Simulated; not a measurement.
Cd₁₅Te₁₆ (charge −1): geometry relaxation (part 3 of 3)

Cd₁₅Te₁₆ (defect cell, 31 atoms in the cell, total charge −1); DFT PBE, scalar-relativistic, plane waves, PAW, spin-polarised; cutoff 420 eV, 2×2×2 k-mesh, Gaussian smearing of 0.01 eV, collinear spins. The structure derives from a Materials Project entry. It belongs to a series of runs on one base structure; here: Cd vacancy (site a), charge -1, atoms relaxed at the host's cell.

### Output, continued
```
  k-point 3 ↓: bands = ["-95.8031", "-95.8031", "-95.8031", "-95.7496", "-95.7495", "-95.7494", "-95.7493", "-95.7493", "-95.7491", "-95.7491", ... 125 levels left out ..., "-29.4661", "-29.4542", "-29.4529", "-29.4526", "-29.4524", "-4.4609", "-4.3042", "-4.2834", "-4.2834", "-4.2644", "-4.2135", "-4.2022", "-4.2021", "-4.1903", "-4.1553", "-4.1403", "-4.1402", "-4.0175", "-3.9057", "-3.9028", "-3.9027", "-1.8315", "-1.8314", "-1.8152", "-1.8130", "-1.8129", "-1.8121", "-1.8094", "-1.8019",
      "-1.8018", "-1.7931", "-1.7909", "-1.7815", "-1.7813", "-1.7808", "-1.7798", "-1.7767", "-1.7756", "-1.7756", "-1.7688", "-1.7635", "-1.7634", "-1.7584", "-1.7573", "-1.7562", "-1.7561", "-1.7499", "-1.7428", "-1.7344", "-1.7225", "-1.7224", "-1.7223", "-1.6989", "-1.6955", "-1.6868", "-1.6844", "-1.6827", "-1.6806", "-1.6698", "-1.6695", "-1.6572", "-1.6541", "-1.6537", "-1.6508", "-1.6470", "-1.6419", "-1.6400", "-1.6364", "-1.6346",
      "-1.6346", "-1.6330", "-1.6327", "-1.6326", "-1.6300", "-1.6298", "-1.6291", "-1.6216", "-1.6212", "-1.6210", "-1.6176", "-1.6144", "-1.5689", "-1.5687", "-1.5541", "-1.5360", "-1.3993", "-1.3992", "-1.3978", "-1.3966", "-1.3310", "-1.2606", "-1.2604", "-1.2502", "-1.2455", "-1.2193", "-1.2192", "2.3395", "2.3465", "2.4495", "2.4681", "2.4697", "2.4698", "2.4816", "2.5045", "2.5048", "2.6400", "2.9988", "3.3429", "3.3560",
      "3.3562", "4.0216", "4.0534", "4.0972", "4.0976", "4.2800", "4.3860", "4.5007", "4.5097", "4.5100", "4.8104", "4.8106", "4.9099", "4.9269", "4.9521", "4.9522", "4.9597", "4.9732", "4.9737", "4.9862", "5.0008", "5.1329", "5.1331", "5.2072", "5.4147", "5.4813", "5.5644", "5.5758", "5.5762", "5.6331", "5.7388", "5.7396", "5.8195", "6.0658", "6.0668", "8.1441", "8.6473", "8.6475", "8.6679", "8.7433",
      "8.9210", "9.0868", "9.1837", "9.1844", "9.2462", "9.3749", "9.4130", "9.6113", "9.6605", "9.6613", "9.6680", "9.7427", "9.7438", "10.2396", "10.3352", "10.3804", "10.3807", "10.3812", "10.9507", "11.0738", "11.1394", "11.1409", "11.2224", "11.2610", "11.2615", "11.2871", "11.4454", "11.4458", "11.5614", "11.6403", "11.6411", "11.6824", "11.6944", "11.7307", "11.7313", "11.7490", "11.7730", "11.8045", "12.1647", "12.1660",
      "12.1818", "12.4173", "12.4200", "12.4203", "12.7541", "12.9183", "12.9188", "13.1068", "13.4287", "13.5824", "13.5892"]
--- Relaxed structure (3 steps of the walk, 3 accepted, 0 SCFs on fresh bases) ---
  F+E_penalty+E_count = -235502.12433449 eV   max|allowed force component| = 4.269e-3 eV/Å
  atoms:
    - { symbol: Cd, position: [0.49045028127241724, 0.0005995867198443968, 0.49853220044887375] }
    - { symbol: Cd, position: [0.7504140251889027, 0.0006422250162959886, 0.25087666388752994] }
    - { symbol: Cd, position: [-0.0017212688269659937, 0.24068840076008763, 0.750767012032467] }
    - { symbol: Cd, position: [0.2503864989543506, 0.24080504697364752, 0.4985989429867731] }
    - { symbol: Cd, position: [-0.0018804985317875857, 0.00043352381994120164, -0.009086058069393468] }
    - { symbol: Cd, position: [0.7504199232574017, 0.5006222741170645, 0.7508576186157442] }
    - { symbol: Cd, position: [0.502286883840034, 0.2524932194148847, 0.2430916424196221] }
    - { symbol: Cd, position: [0.7427435027791113, 0.25257460442725366, 0.002699456842427783] }
    - { symbol: Cd, position: [0.010088217599321537, 0.5081642000972836, 0.5104767701320342] }
    - { symbol: Cd, position: [0.49061888472101056, 0.7484534489998476, 0.750650476602306] }
    - { symbol: Cd, position: [0.2504051787280891, 0.5006653081461657, 0.2508578534185354] }
    - { symbol: Cd, position: [0.7579713227546994, 0.7601458520276086, 0.510448822308996] }
    - { symbol: Cd, position: [0.5024401888191949, 0.4929671596147346, 0.0028153449136321586] }
    - { symbol: Cd, position: [0.010145591981695234, 0.7603466906344045, 0.25850440413913217] }
    - { symbol: Cd, position: [0.25025622432471484, 0.7482854297991776, -0.009296367790658455] }
    - { symbol: Te, position: [0.2503450729735459, 0.0006336826062492418, 0.5180515153446517] }
    - { symbol: Te, position: [0.49870186584073506, 0.00040404041386461753, 0.2494357914272351] }
    - { symbol: Te, position: [0.7491368218069786, 0.0005248398723480263, -0.0007735174152768143] }
    - { symbol: Te, position: [0.0019561978921765893, 0.25095254526587485, 0.5023579473149546] }
    - { symbol: Te, position: [0.25023282661388146, 0.2489741854989157, 0.2494989403365656] }
    - { symbol: Te, position: [0.0175053803859182, 0.00041653988169992884, 0.7507305036490597] }
    - { symbol: Te, position: [0.7514756604376621, 0.5015939625804122, 0.500349093572964] }
    - { symbol: Te, position: [0.4833611846452208, 0.23355007669952146, -0.016261087687611808] }
    - { symbol: Te, position: [0.7491882193686301, 0.24896924182682068, 0.750643893677776] }
    - { symbol: Te, position: [-5.294259676742741e-5, 0.5016954554738342, 0.2518904791698022] }
    - { symbol: Te, position: [0.50079034489865, 0.7522092509469, 0.5022649677185416] }
    - { symbol: Te, position: [0.2503421427088661, 0.49935732820796325, -0.0007842591959492384] }
    - { symbol: Te, position: [0.7515313169882103, 0.7502133516209265, 0.2519524162239082] }
    - { symbol: Te, position: [0.49881571148371007, 0.49942643634642714, 0.7507330854848395] }
    - { symbol: Te, position: [0.001961549642513216, 0.7521057612108699, 0.0012057493404605824] }
    - { symbol: Te, position: [0.25036135524788145, 0.7677609109791325, 0.7505965641500594] }
--- Löwdin populations: 31 sites ---
  site symbol       q [e]    m [muB]
     0     Cd     18.8966    -0.0005
     1     Cd     18.8930    -0.0005
     2     Cd     18.8966    -0.0005
     3     Cd     18.8965    -0.0005
     4     Cd     18.8965    -0.0005
     5     Cd     18.8931    -0.0005
     6     Cd     18.8965    -0.0005
     7     Cd     18.8964    -0.0005
     8     Cd     18.8965    -0.0005
     9     Cd     18.8965    -0.0005
    10     Cd     18.8931    -0.0005
    11     Cd     18.8965    -0.0005
    12     Cd     18.8965    -0.0005
    13     Cd     18.8966    -0.0005
    14     Cd     18.8966    -0.0005
    15     Te     16.7994     0.1544
    16     Te     16.9256     0.0313
    17     Te     16.9255     0.0314
    18     Te     16.9255     0.0314
    19     Te     16.9256     0.0312
    20     Te     16.7993     0.1553
    21     Te     16.9254     0.0319
    22     Te     16.7990     0.1573
    23     Te     16.9255     0.0314
    24     Te     16.9254     0.0319
    25     Te     16.9255     0.0316
    26     Te     16.9256     0.0313
    27     Te     16.9254     0.0319
    28     Te     16.9255     0.0313
    29     Te     16.9255     0.0314
    30     Te     16.7993     0.1548
  spilling = 0.005852 (of n_electrons = 557.000000)
```

### File populations.tsv
```
# site	symbol	l	j	q_up	q_dn
# orbitals = lowdin
# n_electrons = 557.000000
# spilling = 0.005852
0	Cd	0_4S	-	0.998444	0.998438
0	Cd	0_5S	-	0.456605	0.458883
0	Cd	1_4P	-	2.999694	2.999641
0	Cd	2_4D	-	4.993302	4.991576
1	Cd	0_4S	-	0.998436	0.998434
1	Cd	0_5S	-	0.454809	0.456169
1	Cd	1_4P	-	2.999692	2.999667
1	Cd	2_4D	-	4.993353	4.992476
2	Cd	0_4S	-	0.998444	0.998439
2	Cd	0_5S	-	0.456595	0.458870
2	Cd	1_4P	-	2.999694	2.999641
2	Cd	2_4D	-	4.993305	4.991574
3	Cd	0_4S	-	0.998443	0.998438
3	Cd	0_5S	-	0.456583	0.458856
3	Cd	1_4P	-	2.999694	2.999641
3	Cd	2_4D	-	4.993302	4.991577
4	Cd	0_4S	-	0.998443	0.998438
4	Cd	0_5S	-	0.456571	0.458853
4	Cd	1_4P	-	2.999694	2.999641
4	Cd	2_4D	-	4.993302	4.991573
5	Cd	0_4S	-	0.998437	0.998435
5	Cd	0_5S	-	0.454850	0.456214
5	Cd	1_4P	-	2.999692	2.999667
5	Cd	2_4D	-	4.993356	4.992475
6	Cd	0_4S	-	0.998444	0.998438
6	Cd	0_5S	-	0.456534	0.458828
6	Cd	1_4P	-	2.999694	2.999641
6	Cd	2_4D	-	4.993309	4.991565
7	Cd	0_4S	-	0.998443	0.998438
7	Cd	0_5S	-	0.456523	0.458824
7	Cd	1_4P	-	2.999694	2.999641
7	Cd	2_4D	-	4.993308	4.991561
8	Cd	0_4S	-	0.998443	0.998438
8	Cd	0_5S	-	0.456574	0.458861
8	Cd	1_4P	-	2.999694	2.999641
8	Cd	2_4D	-	4.993304	4.991567
9	Cd	0_4S	-	0.998443	0.998438
9	Cd	0_5S	-	0.456566	0.458838
9	Cd	1_4P	-	2.999694	2.999641
9	Cd	2_4D	-	4.993303	4.991572
10	Cd	0_4S	-	0.998437	0.998434
10	Cd	0_5S	-	0.454827	0.456189
10	Cd	1_4P	-	2.999692	2.999667
10	Cd	2_4D	-	4.993354	4.992475
11	Cd	0_4S	-	0.998443	0.998438
11	Cd	0_5S	-	0.456555	0.458843
11	Cd	1_4P	-	2.999694	2.999641
11	Cd	2_4D	-	4.993305	4.991564
12	Cd	0_4S	-	0.998443	0.998438
12	Cd	0_5S	-	0.456532	0.458834
12	Cd	1_4P	-	2.999694	2.999641
12	Cd	2_4D	-	4.993307	4.991563
13	Cd	0_4S	-	0.998444	0.998439
13	Cd	0_5S	-	0.456600	0.458878
13	Cd	1_4P	-	2.999694	2.999641
13	Cd	2_4D	-	4.993307	4.991571
14	Cd	0_4S	-	0.998444	0.998439
14	Cd	0_5S	-	0.456624	0.458899
14	Cd	1_4P	-	2.999694	2.999641
14	Cd	2_4D	-	4.993304	4.991579
15	Te	0_5S	-	0.966400	0.965262
15	Te	1_5P	-	2.510766	2.357452
15	Te	2_4D	-	4.999749	4.999757
16	Te	0_5S	-	0.958241	0.958350
16	Te	1_5P	-	2.520453	2.489089
16	Te	2_4D	-	4.999728	4.999731
17	Te	0_5S	-	0.958237	0.958346
17	Te	1_5P	-	2.520498	2.488991
17	Te	2_4D	-	4.999728	4.999731
18	Te	0_5S	-	0.958239	0.958347
18	Te	1_5P	-	2.520505	2.488957
18	Te	2_4D	-	4.999728	4.999731
19	Te	0_5S	-	0.958234	0.958344
19	Te	1_5P	-	2.520453	2.489093
19	Te	2_4D	-	4.999728	4.999731
20	Te	0_5S	-	0.966402	0.965259
20	Te	1_5P	-	2.511127	2.356984
20	Te	2_4D	-	4.999749	4.999757
21	Te	0_5S	-	0.958259	0.958367
21	Te	1_5P	-	2.520639	2.488643
21	Te	2_4D	-	4.999728	4.999731
22	Te	0_5S	-	0.966412	0.965256
22	Te	1_5P	-	2.512005	2.355846
22	Te	2_4D	-	4.999750	4.999758
23	Te	0_5S	-	0.958246	0.958355
23	Te	1_5P	-	2.520500	2.488966
23	Te	2_4D	-	4.999728	4.999731
24	Te	0_5S	-	0.958259	0.958366
24	Te	1_5P	-	2.520643	2.488627
24	Te	2_4D	-	4.999728	4.999731
25	Te	0_5S	-	0.958241	0.958349
25	Te	1_5P	-	2.520544	2.488867
25	Te	2_4D	-	4.999728	4.999731
26	Te	0_5S	-	0.958247	0.958356
26	Te	1_5P	-	2.520462	2.489068
26	Te	2_4D	-	4.999728	4.999731
27	Te	0_5S	-	0.958256	0.958364
27	Te	1_5P	-	2.520631	2.488663
27	Te	2_4D	-	4.999728	4.999731
28	Te	0_5S	-	0.958235	0.958344
28	Te	1_5P	-	2.520477	2.489017
28	Te	2_4D	-	4.999728	4.999731
29	Te	0_5S	-	0.958248	0.958356
29	Te	1_5P	-	2.520499	2.488980
29	Te	2_4D	-	4.999728	4.999731
30	Te	0_5S	-	0.966403	0.965263
30	Te	1_5P	-	2.510892	2.357252
30	Te	2_4D	-	4.999749	4.999757
```

### Trajectory as extended XYZ (Å, eV, eV/Å), 3 frames, from step=1 to step=3
```
31
Lattice="6.6193 -6.6193 6.6193 -6.6193 6.6193 6.6193 -6.6193 -6.6193 -6.6193" Properties=species:S:1:pos:R:3:forces:R:3 step=1 energy=-235502.10653
Cd   -0.0521   -6.5731   -0.0473   -0.0242   0.0678  -0.0219
Cd    3.3038   -6.6226    3.3110    0.0015  -0.0012  -0.0026
Cd   -6.5751   -3.3588   -3.3541    0.0213  -0.0252  -0.0683
Cd   -3.2646   -3.3584   -0.0459    0.0948  -0.0614  -0.0586
Cd    0.0434    0.0440    0.0452    0.0294   0.0707   0.0294
Cd   -3.3156   -6.6226    3.3108    0.0030  -0.0002   0.0025
Cd    0.0406   -3.2685    3.3488    0.0148   0.0159   0.0643
Cd    3.2658   -3.2684    6.5779   -0.0565   0.0103  -0.0086
Cd   -6.6713   -0.0498    0.0469   -0.0433  -0.0785   0.0387
Cd   -6.6710   -3.2639    3.2635   -0.0698   0.0673  -0.1026
Cd   -3.3154   -0.0037    3.3108   -0.0008   0.0036   0.0001
Cd   -3.3598   -3.3579    6.6656   -0.0761  -0.0404   0.0377
Cd    0.0401   -0.0420    6.5769   -0.0058  -0.0456   0.0040
Cd   -6.6722    3.2586    3.3574   -0.0464  -0.0477   0.0865
Cd   -3.2657    3.3547    6.6656    0.0529   0.0058   0.0035
Te   -1.7613   -5.0863   -1.7590   -0.0168   0.0775   0.0137
Te    1.6448   -4.9583    1.6461    0.0046  -0.0300   0.0102
Te    4.9678   -4.9580    4.9711   -0.0129  -0.0245  -0.0098
Te   -4.9758   -1.6676   -1.6456    0.0101   0.0275  -0.0058
Te   -1.6496   -1.6625    1.6476   -0.0276   0.0017   0.0018
Te   -4.8757   -5.0655   -4.8651    0.0188   0.0058  -0.0197
Te   -1.6517   -4.9593    4.9742   -0.0130  -0.0090  -0.0341
Te    1.7226   -1.5789    4.8980    0.0451   0.0091  -0.0628
Te   -1.6497   -8.2829    1.6474   -0.0078   0.0045   0.0326
Te   -4.9798    1.6589    1.6483    0.0306  -0.0190   0.0108
Te   -4.9800   -1.6645    4.9728    0.0287   0.0039  -0.0108
Te   -1.6503    1.6599    4.9708   -0.0317  -0.0104  -0.0053
Te   -1.6518   -1.6672    8.2677   -0.0197   0.0290   0.0178
Te   -4.9750   -4.9574    1.6469   -0.0001  -0.0012   0.0287
Te   -4.9769    4.9529    4.9743   -0.0054   0.0032  -0.0366
Te   -8.3999   -1.5535    1.7430    0.1023  -0.0091   0.0650
31
Lattice="6.6193 -6.6193 6.6193 -6.6193 6.6193 6.6193 -6.6193 -6.6193 -6.6193" Properties=species:S:1:pos:R:3:forces:R:3 step=2 energy=-235502.12043
Cd   -0.0685   -6.5335   -0.0578    0.0237  -0.0154   0.0213
Cd    3.2986   -6.6215    3.3119   -0.0050   0.0018   0.0037
Cd   -6.5657   -3.3737   -3.3891   -0.0188   0.0185   0.0052
Cd   -3.2371   -3.3701   -0.0558   -0.0227   0.0361   0.0404
Cd    0.0531    0.0763    0.0525   -0.0252  -0.0047  -0.0253
Cd   -3.3209   -6.6258    3.3103   -0.0072  -0.0011  -0.0039
Cd    0.0489   -3.2593    3.3782   -0.0144  -0.0125   0.0126
Cd    3.2319   -3.2586    6.5692   -0.0163  -0.0106   0.0164
Cd   -6.6815   -0.0840    0.0587    0.0274   0.0122  -0.0341
Cd   -6.6796   -3.2536    3.2378    0.0417  -0.0420   0.0194
Cd   -3.3134   -0.0068    3.3118    0.0015  -0.0067  -0.0003
Cd   -3.3917   -3.3719    6.6735    0.0065   0.0291  -0.0290
Cd    0.0471   -0.0789    6.5668   -0.0073  -0.0194   0.0104
Cd   -6.6882    3.2454    3.3894    0.0325   0.0259  -0.0215
Cd   -3.2258    3.3698    6.6807   -0.0105  -0.0096  -0.0156
Te   -1.7899   -5.0800   -1.7728    0.0117  -0.0477  -0.0105
Te    1.6511   -4.9480    1.6510   -0.0166  -0.0011  -0.0236
Te    4.9565   -4.9492    4.9644    0.0312  -0.0105   0.0245
Te   -4.9720   -1.6782   -1.6529   -0.0263   0.0062   0.0178
Te   -1.6424   -1.6589    1.6492   -0.0057  -0.0101  -0.0062
Te   -4.8479   -5.0888   -4.8509   -0.0122  -0.0060   0.0178
Te   -1.6605   -4.9706    4.9779    0.0280   0.0248   0.0112
Te    1.7675   -1.5444    4.8457   -0.0215   0.0004   0.0286
Te   -1.6572   -8.2771    1.6408    0.0198  -0.0158  -0.0067
Te   -4.9874    1.6467    1.6585   -0.0036   0.0453  -0.0291
Te   -4.9888   -1.6557    4.9701    0.0026  -0.0192   0.0255
Te   -1.6438    1.6515    4.9664    0.0051   0.0267   0.0146
Te   -1.6676   -1.6760    8.2788    0.0466  -0.0006  -0.0404
Te   -4.9756   -4.9639    1.6396   -0.0041   0.0084   0.0034
Te   -4.9759    4.9531    4.9806    0.0050  -0.0098   0.0125
Te   -8.3848   -1.5367    1.7872   -0.0659   0.0073  -0.0391
31
Lattice="6.6193 -6.6193 6.6193 -6.6193 6.6193 6.6193 -6.6193 -6.6193 -6.6193" Properties=species:S:1:pos:R:3:forces:R:3 step=3 energy=-235502.12433
Cd   -0.0575   -6.5424   -0.0495   -0.0011  -0.0040  -0.0012
Cd    3.3023   -6.6236    3.3108    0.0007   0.0011  -0.0002
Cd   -6.5741   -3.3650   -3.3877    0.0012  -0.0014   0.0039
Cd   -3.2369   -3.3638   -0.0490   -0.0036  -0.0014  -0.0017
Cd    0.0448    0.0755    0.0506    0.0012  -0.0033   0.0016
Cd   -3.3166   -6.6236    3.3109    0.0006   0.0004  -0.0004
Cd    0.0444   -3.2625    3.3870    0.0016   0.0015  -0.0020
Cd    3.2267   -3.2624    6.5704    0.0021   0.0017  -0.0017
Cd   -6.6759   -0.0821    0.0515   -0.0016   0.0030   0.0017
Cd   -6.6754   -3.2621    3.2330   -0.0020   0.0017   0.0032
Cd   -3.3170   -0.0040    3.3110    0.0017   0.0005  -0.0002
Cd   -3.3932   -3.3644    6.6700    0.0026  -0.0017   0.0021
Cd    0.0441   -0.0813    6.5702    0.0015   0.0024  -0.0018
Cd   -6.6769    3.2547    3.3890   -0.0011  -0.0011  -0.0034
Cd   -3.2351    3.3581    6.6711   -0.0043   0.0009   0.0013
Te   -1.7762   -5.0820   -1.7678    0.0027   0.0011   0.0020
Te    1.6473   -4.9494    1.6526   -0.0001   0.0015   0.0006
Te    4.9604   -4.9501    4.9673    0.0000   0.0009  -0.0003
Te   -4.9734   -1.6771   -1.6512    0.0004  -0.0016  -0.0004
Te   -1.6432   -1.6598    1.6529    0.0010  -0.0001   0.0012
Te   -4.8562   -5.0824   -4.8507   -0.0020   0.0020  -0.0013
Te   -1.6579   -4.9660    4.9825   -0.0008   0.0004   0.0013
Te    1.7612   -1.5459    4.8531   -0.0015  -0.0010   0.0019
Te   -1.6576   -8.2798    1.6384   -0.0008   0.0004  -0.0019
Te   -4.9885    1.6539    1.6532   -0.0017   0.0000   0.0004
Te   -4.9888   -1.6604    4.9693   -0.0018  -0.0004  -0.0015
Te   -1.6431    1.6535    4.9676    0.0016   0.0004  -0.0008
Te   -1.6590   -1.6765    8.2727    0.0009  -0.0015   0.0006
Te   -4.9733   -4.9653    1.6383    0.0014  -0.0006  -0.0014
Te   -4.9734    4.9574    4.9834    0.0007   0.0006   0.0018
Te   -8.3932   -1.5436    1.7708    0.0006  -0.0020  -0.0034
```

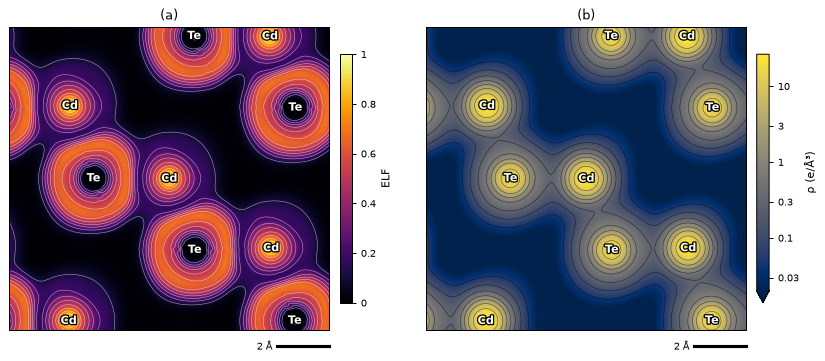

Fig. 1: (a) electron localisation function; (b) valence charge density (pseudo) on the (010) plane of the calculation cell. Cd–Te (2.88 Å): ρ is about 0.32 e/Å³ halfway; the ELF peaks at about 0.65 in the valence shell of Te, 1.2 Å from its nucleus, and drops to about 0.15 between the two atoms. Away from the nuclei the density in this plane falls to 0.006 e/Å³ at its lowest. The strong features right at Cd lie inside the PAW spheres (semicore, d or f shells) and say nothing about bonding. The plotted fields are those of the smooth pseudo-waves, so they aren't physical inside the PAW spheres.

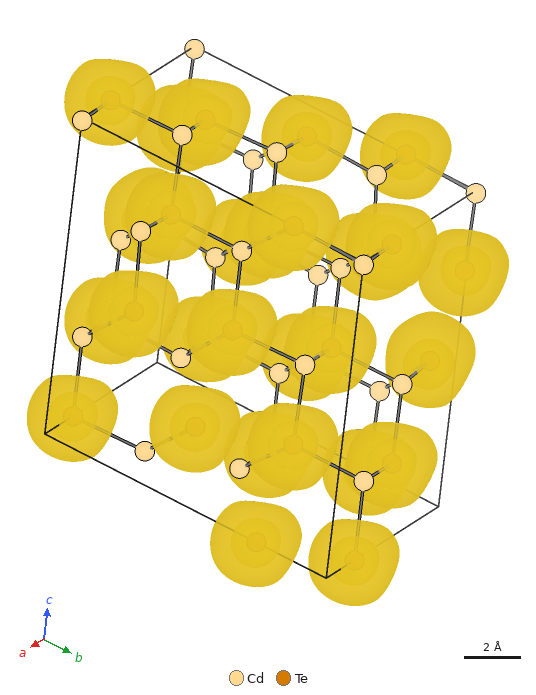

Fig. 2: Isosurface of the electron localisation function at 0.5 (yellow), seen slightly off an axis. Only the valence region is drawn (cores and ρ < 0.01 e/Å³ removed). Sticks mark near contacts. The outline is the calculation cell. Profiles from the grid: Cd–Te (2.84 Å): the ELF is about 0.50 at the midpoint. Cd–Te (2.88 Å): the ELF peaks at about 0.70 in the valence shell of Te, 1.2 Å from its nucleus, and drops to about 0.15 between the two atoms.

Cost: the PBE relaxation behind this (31 atoms in its input) took 8.5 min on 4 threads of virtual AMD Turin (Zen 5), with a peak memory of 7.1 GiB. Launch command: `dft run input.yaml --threads 4 --pin off --max-ram 10240MiB --backend cpu --events-out ev --progress --plain --runs-dir out`. The machine was shared, so the time is rough. The program was a development build.
